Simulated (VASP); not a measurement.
**Energy of CoO2 along an even scaling of the cell**

System: CoO2 (P-1, 3 atoms in the cell).
Method: Kohn-Sham DFT of a periodic cell, PBE, VASP PAW PBE potentials, recommended, spin-polarised (VASP 6.6.1).

The 7 runs differ only in the geometry, by an even scaling of the cell at fixed fractional positions. The structure derives from a Materials Project entry.

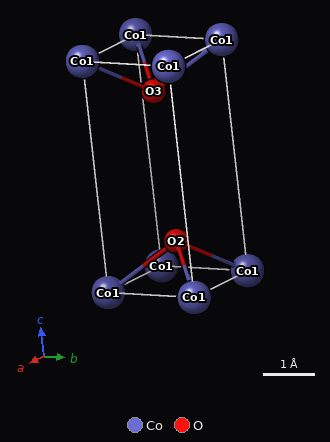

Figure 1. The structure of run 4 (ball-and-stick view of the cell of the calculation, seen slightly off an axis; atoms are numbered from 1 in the order of the input).

**INCAR of run 4**
```
SYSTEM = CoO2
PREC = Accurate ; ENCUT = 520
EDIFF = 1E-7 ; ISMEAR = -1
SIGMA = 0.05 ; LREAL = .False.
LASPH = .True. ; NELM = 120
ALGO = Normal ; ISIF = 2
LWAVE = .False. ; LCHARG = .False.
ISPIN = 2 ; MAGMOM = 2 0 0
LORBIT = 11 ; LMAXMIX = 4
GGA = PE ; NBANDS = 22
```

**KPOINTS of run 4**
```
regular mesh
0
Gamma
  11 11 6
  0 0 0
```

**POSCAR of run 4**
```
CoO2
1.0
    2.7371523985      0.0000000000      0.0000000000
    1.3684462690      2.4662851931      0.0000000000
    1.3260985448      0.7613885572      4.9214521629
Co O
1 2
Direct
    0.0000000000      0.0000000000      0.0000000000
    0.6055147000      0.6042849800      0.1905833600
    0.3944853000      0.3957150200      0.8094166400
```

Command:
```bash
cat potpaw_PBE.64/Co/POTCAR potpaw_PBE.64/O/POTCAR > POTCAR
mpirun -np 1 vasp_std > vasp.out
```

Run 6 has the same physical settings and fractional positions; its lattice vectors (Å) are:
```
   2.773172    0.000000    0.000000
   1.386454    2.498740    0.000000
   1.343549    0.771408    4.986216
```

**Results, with one run withheld**

```tsv
run	volume per atom (Å³)	free energy per atom, from the lowest run given (meV)	pressure (GPa)
1	10.410	46.28	17.64
2	10.631	25.19	12.47
3	10.853	10.90	7.82
4	11.074	2.71	3.64
5	11.296	0.00	−0.11
6	11.517	?	?
7	11.739	8.87	−6.49
```

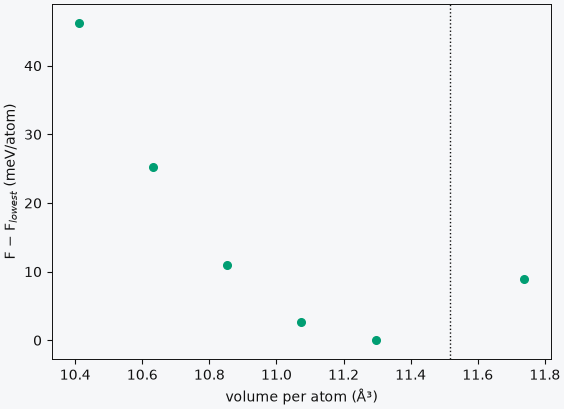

Figure 2. Free energy per atom of the runs given; the dotted line marks run 6.

Estimate the energy of run 6 from the others.

A cubic polynomial in V^(−2/3) (the Birch–Murnaghan form), fitted to the 6 runs given, misses them by at most 0.02 meV per atom. With x = V^(−2/3) − 0.20235 Å⁻², it reads F = 5.273 + 2783.6 x + 3.6932e+05 x² + 4.6572e+05 x³ (meV per atom). At run 6 it gives 2.22 meV per atom, and the run itself gives 2.22. The slope of the fit gives a pressure −dF/dV of −3.26 GPa there, and the run prints −3.47 GPa. The two needn't agree exactly: the fit is approximate, and the printed stress carries an error of its own. The fit has its minimum at 11.303 Å³ per atom, where V d²F/dV² gives 181 GPa. Cell shape and fractional positions are held, so this is the stiffness under even scaling; the relaxed bulk modulus wasn't computed and can be far lower in a crystal of layers, chains or molecules like this one.

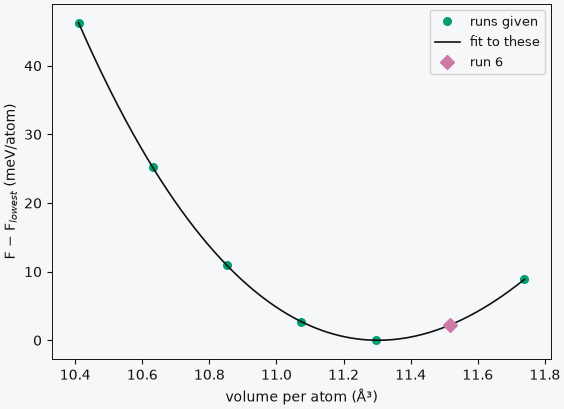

Figure 3. The fit and the withheld run.

**OSZICAR and lines of OUTCAR (run 6)**
```
N       E                     dE             d eps       ncg     rms          rms(c)
DAV:   1     0.152192268308E+03    0.15219E+03   -0.97775E+03 32368   0.102E+03
DAV:   2    -0.143432748936E+02   -0.16654E+03   -0.15135E+03 35220   0.270E+02
DAV:   3    -0.270102098596E+02   -0.12667E+02   -0.12471E+02 38232   0.812E+01
DAV:   4    -0.271894717872E+02   -0.17926E+00   -0.17911E+00 34592   0.975E+00
DAV:   5    -0.271947917397E+02   -0.53200E-02   -0.53196E-02 38472   0.164E+00    0.272E+01
DAV:   6    -0.366926892071E+02   -0.94979E+01   -0.37248E+01 40050   0.120E+02    0.493E+01
DAV:   7    -0.194087412802E+02    0.17284E+02   -0.19131E+01 37600   0.951E+01    0.515E+00
DAV:   8    -0.195382705606E+02   -0.12953E+00   -0.15686E+00 34890   0.106E+01    0.264E+00
DAV:   9    -0.195375031069E+02    0.76745E-03   -0.65961E-02 36598   0.349E+00    0.135E+00
DAV:  10    -0.195362761810E+02    0.12269E-02   -0.58988E-03 39318   0.127E+00    0.505E-01
DAV:  11    -0.195355144331E+02    0.76175E-03   -0.13357E-03 38656   0.450E-01    0.952E-02
DAV:  12    -0.195355898755E+02   -0.75442E-04   -0.59616E-04 37778   0.246E-01    0.625E-02
DAV:  13    -0.195355979681E+02   -0.80926E-05   -0.68299E-05 34762   0.130E-01    0.272E-02
DAV:  14    -0.195356094896E+02   -0.11521E-04   -0.79461E-05 34254   0.598E-02    0.148E-02
DAV:  15    -0.195356134316E+02   -0.39420E-05   -0.62428E-06 35146   0.283E-02    0.933E-03
DAV:  16    -0.195356141141E+02   -0.68251E-06   -0.25145E-06 34952   0.173E-02    0.522E-03
DAV:  17    -0.195356142225E+02   -0.10841E-06   -0.41484E-07 32586   0.898E-03    0.179E-03
DAV:  18    -0.195356142563E+02   -0.33791E-07   -0.11659E-07 28682   0.402E-03
   1 F= -.19535614E+02 E0= -.19526639E+02  d E =-.179495E-01  mag=     0.9894
[... from OUTCAR:]
  free energy    TOTEN  =       -19.53561426 eV
  energy without entropy =      -19.51766472  energy(sigma->0) =      -19.52663949
 E-fermi :   2.1376     XC(G=0): -10.1387     alpha+bet : -9.9015
  free  energy   TOTEN  =       -19.5356142563 eV
  energy  without entropy=      -19.5176647223  energy(sigma->0) =      -19.52663949
```

Wall times with 3 atoms in the input: PBE single point, 6.4 min; PBE equation of state (6 runs), 4.8 to 7.6 min each. They ran on one MPI rank of Intel Xeon Platinum 8559C (Emerald Rapids). Each time covers all that its run computed. The hosts were shared with other jobs.
